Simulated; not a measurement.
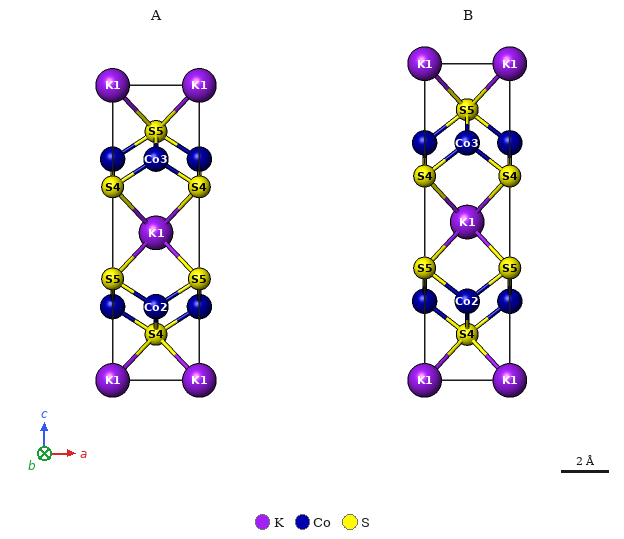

Two geometries of solid KCo₂S₂ (built on the database type) (coarse preliminary run), drawn at one scale. One is the start of a relaxation, the other its converged end. The picture is a ball-and-stick view of the conventional cell (2 times the calculation's cell), seen along the b axis. Lengths and directions refer to the drawn axes.

All numbers below come from DFT PBE, scalar-relativistic, plane waves, PAW. Set-up: plane-wave cutoff 420 eV; k-point mesh 6 × 6 × 6; occupations gaussian; smearing width 0.1 eV; collinear spin; cell and atoms relaxed; force threshold 0.04 eV/Å; at most 70 steps.

**Which one is relaxed?**

Structure A is the relaxed one. Case: structure listed in a database for this formula (I4/mmm, No. 139). Over 5 accepted moves (7 points after the start) the energy falls by 60.2 meV per atom. The largest force component goes from 0.65 to 0.01 eV/Å. The pressure goes from −1.12 to 0.03 GPa. The line search rejected the trial step at point 3 of the run, counted from 0. The SCF was repeated once at an unchanged geometry on a basis and grid sized afresh for the cell, which shifted the energy by 0.1 meV per atom at most. The largest moves relative to the cell, 0.14 Å, are those of S4 and S5. S5 goes along −c. Co and K stay in place. The volume changes by −3.5 %, with a = b 3.673 → 3.740 Å (+1.8 %), c 13.655 → 12.720 Å (−6.9 %). Near-neighbour distances that change, for instance: Co2–S4 2.328 → 2.218 Å, K1–S4 3.268 → 3.308 Å. Bond angles that change, for instance: S4–Co2–S4 104.2° → 114.9°, S4–Co2–S5 112.2° → 106.8°. The space group stays I4/mmm (No. 139). Cost: 38 s on 1 thread of AMD EPYC 9R45 96-Core Processor (Zen 5), on a shared host, peak memory 0.53 GiB.
